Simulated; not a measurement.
**Mending a single-point calculation on GaAs**

System: GaAs (2 atoms in the cell).
Method of the first run: DFT, PBE, plane waves, PAW, no spin polarisation.

The structure derives from an entry of the Crystallography Open Database. Some settings of this run were made unusual or wrong on purpose. Text and figures count atoms from 1; the logs count them from 0 in places.

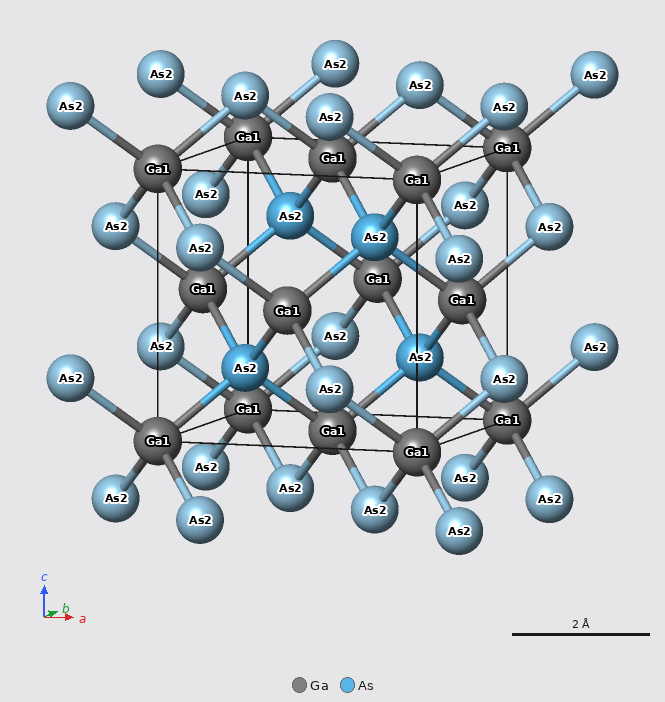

The structure (ball-and-stick view of the cell 4 times as large as that of the calculation, set on its symmetry axes, seen slightly off an axis; neighbours outside the cell are drawn fainter; atoms are numbered from 1 in the order of the input).

**Input, the first run**
```yaml
crystal:
  lattice:
    - [0.0, 2.01088459, 2.01088459]
    - [2.01088459, 0.0, 2.01088459]
    - [2.01088459, 2.01088459, 0.0]
  atoms:
    - { symbol: Ga, position: [0.0, 0.0, 0.0] }
    - { symbol: As, position: [0.75, 0.75, 0.75] }
basis:
  ecutwfc: 420
kpoints:
  mp_grid: { grid: [10, 10, 10] }
hamiltonian:
  xc: pbe
scf:
  occupations: { method: gaussian, width: 0.03 }
  max_iter: 75
output:
  forces: true
  eigenvalues: true
  stress: true
```

Launched with:
```bash
dft run input.yaml --threads 2 --pin off --max-ram 5120MiB --backend cpu --events-out ev --progress --plain --runs-dir out
```

Hardware: 2 threads of Intel Xeon @ 2.50GHz (Skylake/Cascade Lake), 189 GiB of memory available, shared host.

**Output, shortened to warnings, some set-up lines, iterations and results (the first run)**
```
Basis set: ecut = 420 eV, 331 PW (Γ), exchange–correlation on 40×40×40 points (8 copies of the dense FFT grid, shifted against one another)
Symmetry: 24 space group operations
k-points: 47 of 1000 (time reversal used)
Initial density: superposition of atomic densities (neutral atoms: chi_scale 0, normalization atom), corrected by the library's trained network
[...]
SCF iter   1: F=—  HF=-8614.392943 eV  |F-HF|=—  |Δ(HF+E_count)|=         —  Δρ=2.61e-2  dr2=4.46e-2  ethr=1.77e-3  ⟨swp⟩=6.0  Hψ=4847  notcnv=0
SCF iter   2: F=—  HF=-8614.366430 eV  |F-HF|=—  |Δ(HF+E_count)|=   2.65e-2  Δρ=1.24e-2  dr2=9.52e-3  ethr=1.59e-4  ⟨swp⟩=3.4  Hψ=2184  notcnv=0  defer=4
SCF iter   3: F=—  HF=-8614.360240 eV  |F-HF|=—  |Δ(HF+E_count)|=   6.19e-3  Δρ=1.03e-3  dr2=6.85e-5  ethr=3.40e-5  ⟨swp⟩=4.0  Hψ=1853  notcnv=0  defer=4
SCF iter   4: F=—  HF=-8614.360232 eV  |F-HF|=—  |Δ(HF+E_count)|=   7.92e-6  Δρ=2.85e-4  dr2=8.55e-6  ethr=2.45e-7  ⟨swp⟩=3.6  Hψ=1878  notcnv=0  defer=4
SCF iter   5: F=—  HF=-8614.360219 eV  |F-HF|=—  |Δ(HF+E_count)|=   1.24e-5  Δρ=7.34e-5  dr2=3.43e-7  ethr=3.06e-8  ⟨swp⟩=2.4  Hψ=1550  notcnv=0  defer=4
SCF iter   6: F=—  HF=-8614.360218 eV  |F-HF|=—  |Δ(HF+E_count)|=   1.69e-6  Δρ=3.57e-5  dr2=1.52e-7  ethr=3.57e-10  ⟨swp⟩=9.4  Hψ=5672  notcnv=0
SCF iter   7: F=-8614.360217 eV  HF=-8614.360217 eV  |F-HF|=1.97e-8  |Δ(HF+E_count)|=   1.94e-7  Δρ=5.34e-6  dr2=2.19e-9  ethr=3.57e-10  ⟨swp⟩=7.0  Hψ=4849  notcnv=0
SCF 1 converged in 7 iterations: F = -8614.360217 eV  dr2 = 2.19e-9
SCF converged after 7 iterations
Free energy (F): -8614.360217 eV
Harris-Foulkes:  -8614.360217 eV  (|F-HF|=1.97e-8)
Internal energy: -8614.359813 eV  (E = F + TS)
E sigma→0 (E₀):  -8614.360015 eV
Entropy (-TS):   -0.000404 eV (-0.202 meV/atom)
Fermi energy:    31.699494 eV
--- Per-component energies (eV) ---
  E_band       = 194.052754
  E_kinetic    = 273.782847
  E_local      = -2216.332086  (includes V_loc(G=0)·N_el)
  E_nonlocal   = -245.297774
  E_hartree    = 1349.953059
  E_xc         = -175.846941
  E_vxc        = -172.384940  (∫ρ·V_xc dr)
  E_paw        = -3806.816416  (= ΣΔE_a)
  E_vpaw       = -145.622645  (= ΣTr[D̂ρ^β])
  E_aug_tail   = -0.000171  (compensation charges beyond the density's cutoff)
  E_ewald      = -3793.802330
  E_smearing   = -0.000404  (= −TS)
  E_closure    = 0.000000  (closes the sum)
  Σ components = -8614.360217   (vs F -8614.360217, Δ=0.00e0)
--- Forces (eV/Å), atoms counted from 1 ---
  atom   1  Ga    -0.00000000    -0.00000000     0.00000000
  atom   2  As     0.00000000    -0.00000000    -0.00000000
  max |Σ_I F_I| component: 1.39e-17 eV/Å
--- Stress (GPa, compression-positive) ---
      672.422546      -0.000000       0.000000
       -0.000000     672.422546       0.000000
       -0.000000       0.000000     672.422546
  P = ⅓ Tr σ = 672.4225 GPa (6724.225 kbar)
```

What should be changed in this input?

This input holds a deliberate fault: a lattice far too small (`crystal.lattice`). The atoms are squeezed together and the pressure is enormous. The program still converged; that alone doesn't make its numbers results for the intended system.

A run of the same system that converges differs from this input as follows (lines with − go, lines with + come):
```diff
-    - [0.0, 2.01088459, 2.01088459]
-    - [2.01088459, 0.0, 2.01088459]
-    - [2.01088459, 2.01088459, 0.0]
+    - [0.0, 2.8726922674, 2.8726922674]
+    - [2.8726922674, 0.0, 2.8726922674]
+    - [2.8726922674, 2.8726922674, 0.0]
-  max_iter: 75
```

**Output, shortened to warnings, some set-up lines, iterations and results (the second run)**
```
Basis set: ecut = 420 eV, 941 PW (Γ), exchange–correlation on 60×60×60 points (8 copies of the dense FFT grid, shifted against one another)
Symmetry: 24 space group operations
k-points: 47 of 1000 (time reversal used)
Initial density: superposition of atomic densities (neutral atoms: chi_scale 0, normalization atom), corrected by the library's trained network
[...]
SCF iter   1: F=—  HF=-8639.860684 eV  |F-HF|=—  |Δ(HF+E_count)|=         —  Δρ=1.89e-3  dr2=3.01e-3  ethr=1.77e-3  ⟨swp⟩=6.0  Hψ=4014  notcnv=0
SCF iter   2: F=—  HF=-8639.859643 eV  |F-HF|=—  |Δ(HF+E_count)|=   1.04e-3  Δρ=8.61e-4  dr2=3.56e-4  ethr=1.07e-5  ⟨swp⟩=2.0  Hψ=1833  notcnv=0
SCF iter   3: F=—  HF=-8639.859578 eV  |F-HF|=—  |Δ(HF+E_count)|=   6.44e-5  Δρ=2.91e-4  dr2=4.99e-5  ethr=1.27e-6  ⟨swp⟩=2.0  Hψ=1269  notcnv=0
SCF iter   4: F=—  HF=-8639.859597 eV  |F-HF|=—  |Δ(HF+E_count)|=   1.91e-5  Δρ=1.18e-4  dr2=7.77e-6  ethr=1.78e-7  ⟨swp⟩=2.0  Hψ=1266  notcnv=0
SCF iter   5: F=—  HF=-8639.859605 eV  |F-HF|=—  |Δ(HF+E_count)|=   8.06e-6  Δρ=2.18e-5  dr2=2.14e-7  ethr=2.77e-8  ⟨swp⟩=3.0  Hψ=1274  notcnv=0
SCF iter   6: F=-8639.859606 eV  HF=-8639.859606 eV  |F-HF|=4.08e-9  |Δ(HF+E_count)|=   4.62e-7  Δρ=2.85e-6  dr2=3.39e-9  ethr=3.57e-10  ⟨swp⟩=5.1  Hψ=3794  notcnv=0
SCF 1 converged in 6 iterations: F = -8639.859606 eV  dr2 = 3.39e-9
SCF converged after 6 iterations
Free energy (F): -8639.859606 eV
Harris-Foulkes:  -8639.859606 eV  (|F-HF|=4.08e-9)
Internal energy: -8639.859606 eV  (E = F + TS)
E sigma→0 (E₀):  -8639.859606 eV
Entropy (-TS):   -0.000000 eV (-0.000 meV/atom)
Fermi energy:    7.625335 eV
--- Per-component energies (eV) ---
  E_band       = -327.429558
  E_kinetic    = 218.183925
  E_local      = -3985.372813  (includes V_loc(G=0)·N_el)
  E_nonlocal   = -245.768389
  E_hartree    = 2001.011551
  E_xc         = -147.830959
  E_vxc        = -136.626139  (∫ρ·V_xc dr)
  E_paw        = -3824.421177  (= ΣΔE_a)
  E_vpaw       = -179.868907  (= ΣTr[D̂ρ^β])
  E_aug_tail   = -0.000108  (compensation charges beyond the density's cutoff)
  E_ewald      = -2655.661635
  E_smearing   = -0.000000  (= −TS)
  E_closure    = 0.000000  (closes the sum)
  Σ components = -8639.859606   (vs F -8639.859606, Δ=0.00e0)
--- Forces (eV/Å), atoms counted from 1 ---
  atom   1  Ga    -0.00000000     0.00000000    -0.00000000
  atom   2  As     0.00000000    -0.00000000    -0.00000000
  max |Σ_I F_I| component: 1.64e-16 eV/Å
--- Stress (GPa, compression-positive) ---
       -0.008231       0.000000      -0.000000
       -0.000000      -0.008231       0.000000
       -0.000000       0.000000      -0.008231
  P = ⅓ Tr σ = -0.0082 GPa (-0.082 kbar)
```

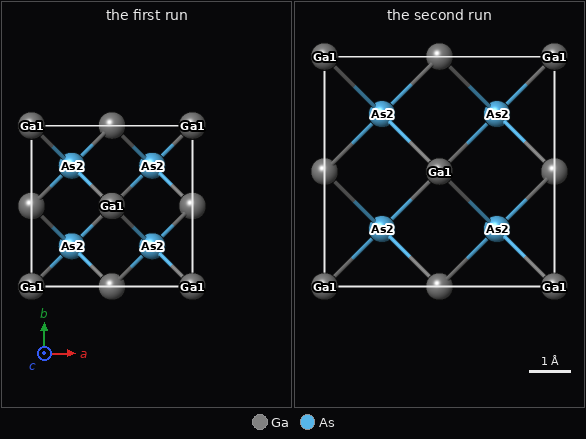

The two input geometries at one scale (ball-and-stick view of the cell 4 times as large as that of the calculation, set on its symmetry axes, along the c axis). No atom moves by more than 0.005 Å relative to the cell. The drawn cell changes as follows: a = b = c 4.022 → 5.745 Å (+42.9 %); the volume changes by +191.5 %. Among the contacts that change: Ga1–As2 1.741 → 2.488 Å.

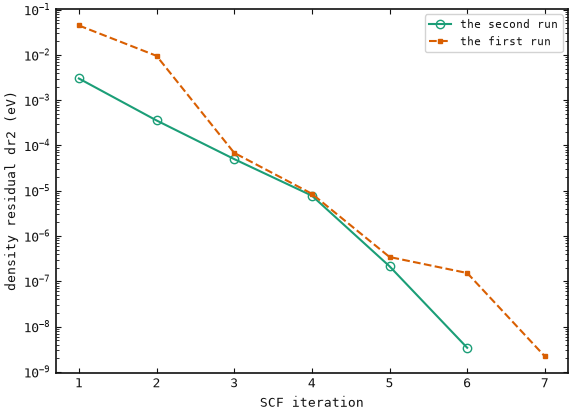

Convergence of the two runs: density residual dr2 against the SCF iteration. The second run takes 6 iterations in all, and the first run takes 7.

**The two runs side by side**

```tsv
quantity	the first run	the second run
outcome	converged	converged
free energy per atom (eV)	−4307.1801	−4319.9298
gap on the mesh (eV)	0.00	0.16
pressure (GPa)	672.42	−0.01
volume per atom (Å³)	8.13	23.71
largest force (eV/Å)	0.000	0.000
SCF iterations	7	6
irreducible k-points	47	47
plane waves at Γ	331	941
wall time (shared host)	2.9 s	3.5 s
```

With the same functional and potentials, the second run lies 12749.7 meV per atom lower. A gap of 0.16 eV opens on the mesh, where the first run has none. The pressure goes from 672.42 to −0.01 GPa. The volume per atom goes from 8.13 to 23.71 Å³. The SCF takes 6 iterations against 7. The plane waves at Γ go from 331 to 941.
